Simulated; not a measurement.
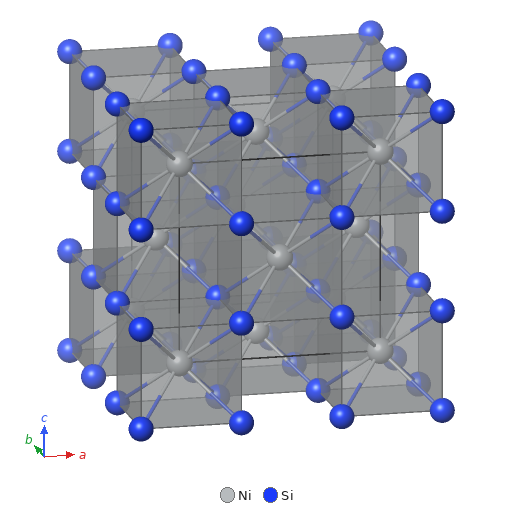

System: Si₂Ni, space group Fm-3m (No. 225). The picture shows the conventional cell.

Structure:
```cif
data_structure
_symmetry_space_group_name_H-M 'P 1'
_symmetry_Int_Tables_number 1
_cell_length_a 3.8226
_cell_length_b 3.8226
_cell_length_c 3.8226
_cell_angle_alpha 60.000
_cell_angle_beta 60.000
_cell_angle_gamma 60.000
_cell_volume 39.50
loop_
_atom_site_label
_atom_site_type_symbol
_atom_site_fract_x
_atom_site_fract_y
_atom_site_fract_z
_atom_site_occupancy
Ni1 Ni 0.00000 0.00000 0.00000 1
Si1 Si 0.75000 0.75000 0.75000 1
Si2 Si 0.25000 0.25000 0.25000 1
```

Calculation: plane-wave DFT, collinear spins; energies at scaled volumes of the given cell, shape and fractions fixed, counted from the fit's minimum, third-order Birch-Murnaghan fit. Level: PBE, collinear spin.

k mesh 9×9×9; occupations Fermi–Dirac; smearing width 0.05 eV; potentials built-in PAW; wave cutoff 420 eV; density cutoff 1680 eV.

Predict the energy and pressure against volume. The volume takes the values 12.38, 12.64, 12.90, 13.17, 13.43, 13.69, 13.96 Å³/atom.

A third-order Birch–Murnaghan fit gives V0 = 13.50 Å³/atom, B0 = 144 GPa and B′ = 3.8. The energy is 48.62 meV/atom at volume 12.38 Å³/atom and 6.52 meV/atom at 13.96 Å³/atom; the lowest computed point is at volume 13.43 Å³/atom (0.18 meV/atom), and no other minimum shows. The pressure falls from 14.84 GPa at volume 12.38 Å³/atom to −4.48 GPa at 13.96 Å³/atom, and changes sign near 13.50 Å³/atom.

```csv
volume (Å³/atom),energy (meV/atom),pressure (GPa)
12.38,48.62,14.84
12.64,27.61,10.81
12.90,12.90,7.15
13.17,3.93,3.82
13.43,0.18,0.79
13.69,1.19,-1.97
13.96,6.52,-4.48
```

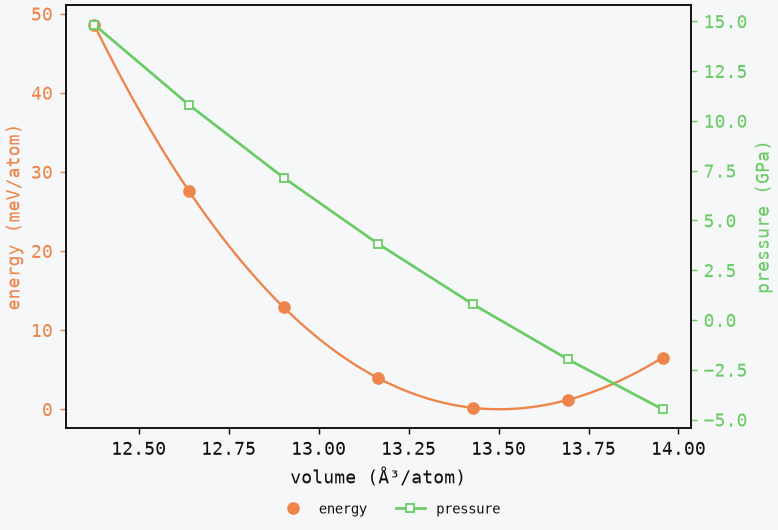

The PBE equation of state behind this (3 atoms in its input) took 19 s of wall time on 2 threads of Arm Neoverse V1. The host was shared, so the time is rough. The program was a development build.
